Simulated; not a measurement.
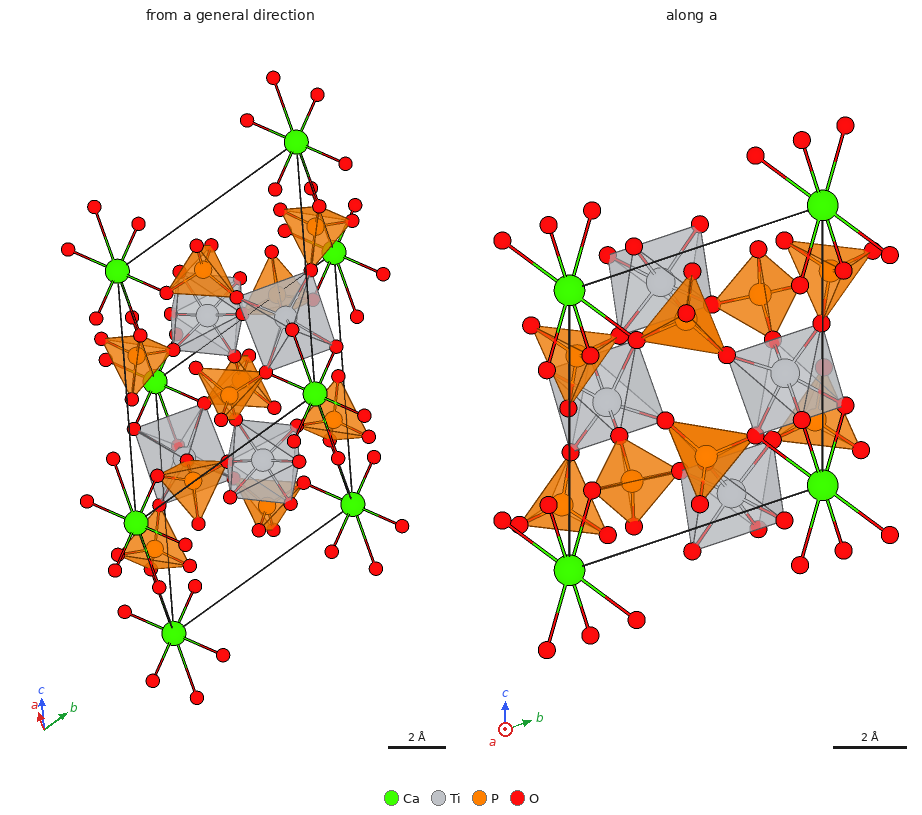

Figure: polyhedral view from a general direction and along the a axis. The wireframe shows the unit cell. Some neighbours outside the box are added.

The cell is given by a = 8.56 Å, b = 8.56 Å, c = 8.87 Å, α = 61.15°, β = 61.15°, γ = 60.00°.

Bond cut-offs: Ca–O up to 3.15 Å, O–P up to 2.01 Å, O–Ti up to 2.47 Å (cut-off distances).

The composition is CaTi₄P₆O₂₄.

**What kind of lattice is this?**

Rhombohedral (trigonal R) lattice; the crystal system is trigonal.

**To which atoms is each Ti bonded?**

Six O in a distorted octahedral arrangement at about 1.9 to 2.1 Å.

**Describe the coordination of Ca.**

Each Ca has six O at about 2.4 Å.

**Is the bonded network molecular, chain-like, layered or three-dimensional?**

The bonds build a three-dimensional framework.

**Identify the polyhedra and their connectivity.**

The polyhedra are PO4 tetrahedra and TiO6 octahedra; they share corners.

Starting structure: a structure listed in the Materials Project. Earlier steps of the study may have refined or changed the cell and positions. An electronic-structure calculation with the program was run on it.

At this level of theory the cell isn't at rest (stretched, at -5 GPa), so its distances can differ from those at equilibrium, the more so the softer the solid.

The run behind this (35 atoms in its input) took 2.7 min of wall time on one thread of Arm Neoverse V1. Command: `dft run input.yaml --threads 1 --pin off --max-ram 2560MiB --backend cpu --events-out ev --progress --plain --runs-dir out`. The host was shared, so the time is rough. The program was a development build.
